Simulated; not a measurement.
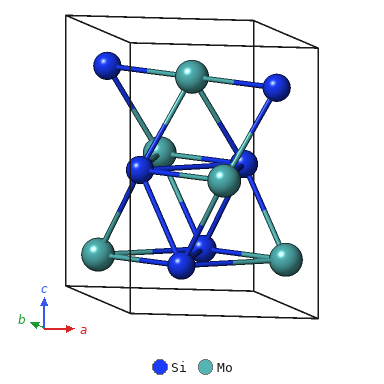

System: Si₂Mo, space group P6_222 (No. 180). The picture shows the cell.

Starting cell:
```xyz
9
Lattice="4.5744 0.0000 0.0000 -2.2872 3.9616 0.0000 0.0000 0.0000 6.5666" Properties=species:S:1:pos:R:3 pbc="T T T"
Si   -1.1608    3.3112    5.4721
Si    1.1265    0.6504    1.0944
Si    2.2872    2.6609    3.2833
Si    3.4480    0.6504    5.4721
Si    1.1608    3.3112    1.0944
Si    0.0000    1.3007    3.2833
Mo    2.2872    0.0000    3.2833
Mo   -1.1436    1.9808    1.0944
Mo    1.1436    1.9808    5.4721
```

Displacement pattern for amplitude 1 (x, y, z for each atom, in the order of the cell):
| atom | x | y | z |
| --- | --- | --- | --- |
| Si1 | 0.10 | 0.48 | 0.87 |
| Si2 | 0.21 | 0.51 | 0.63 |
| Si3 | 0.13 | 0.59 | 0.25 |
| Si4 | 0.10 | 0.48 | −0.87 |
| Si5 | 0.21 | 0.51 | −0.63 |
| Si6 | 0.13 | 0.59 | −0.25 |
| Mo7 | −0.10 | −0.27 | 0.00 |
| Mo8 | −0.05 | −0.32 | 0.00 |
| Mo9 | −0.12 | −0.34 | 0.00 |

Calculation: a normal mode of the cell frozen into a crystal at growing amplitude, by plane-wave density functional theory with PAW datasets, free energies less that of the undisturbed cell; scalar-relativistic. Level: PBEsol, no spin polarisation.

- wave cutoff: 420 eV
- k mesh: 12×12×6
- occupations: Gaussian
- smearing width: 0.15 eV
- k shift: (0, 0, 0) (mesh steps)
- start: relaxed

The points at mode amplitude −0.15, −0.05, 0.1 and 0.2 follow from computed ones by symmetry.

Describe the result: the energy change and force along the mode against mode amplitude. The mode amplitude takes the values −0.200, −0.150, −0.100, −0.050, 0.000, 0.050, 0.100, 0.150, 0.175, 0.200 Å.

The energy rises on both sides of the starting structure, which is therefore the lowest of these points. The energy change is 609.5 meV/cell at mode amplitude −0.200 Å and 609.5 meV/cell at 0.200 Å; the lowest computed point is at mode amplitude 0.000 Å (0.0 meV/cell), and no other minimum shows. The force along the mode falls from 6.2 eV/Å at mode amplitude −0.200 Å to −6.2 eV/Å at 0.200 Å, and changes sign near 0.000 Å. The harmonic force constant k (E = k x²/2 near the start) is 30 eV/Å².

```
mode amplitude, largest move (Å)  energy change (meV/cell)  force along the mode (eV/Å)
                          -0.200                     609.5                          6.2
                          -0.150                     340.6                          4.6
                          -0.100                     150.7                          3.0
                          -0.050                      37.6                          1.5
                           0.000                       0.0                          0.0
                           0.050                      37.6                         -1.5
                           0.100                     150.7                         -3.0
                           0.150                     340.6                         -4.6
                           0.175                     465.1                         -5.4
                           0.200                     609.5                         -6.2
```

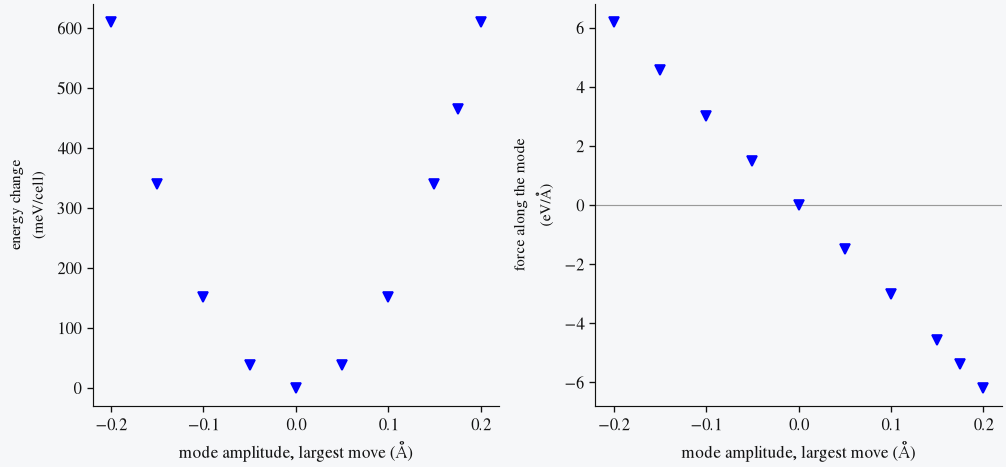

Cost: 6 of the runs behind this (PBEsol single point; inputs of 9 atoms) needed 34 s to 2.1 min of wall time each (median 87 s), on 2 threads of Arm Neoverse V2 or Intel Xeon at 2.5 GHz (Skylake/Cascade Lake). Launch command: `dft run input.yaml --threads 2 --pin off --max-ram 5120MiB --backend cpu --events-out ev --progress --plain --runs-dir out`. The hosts were shared with other jobs. The program was a development build.
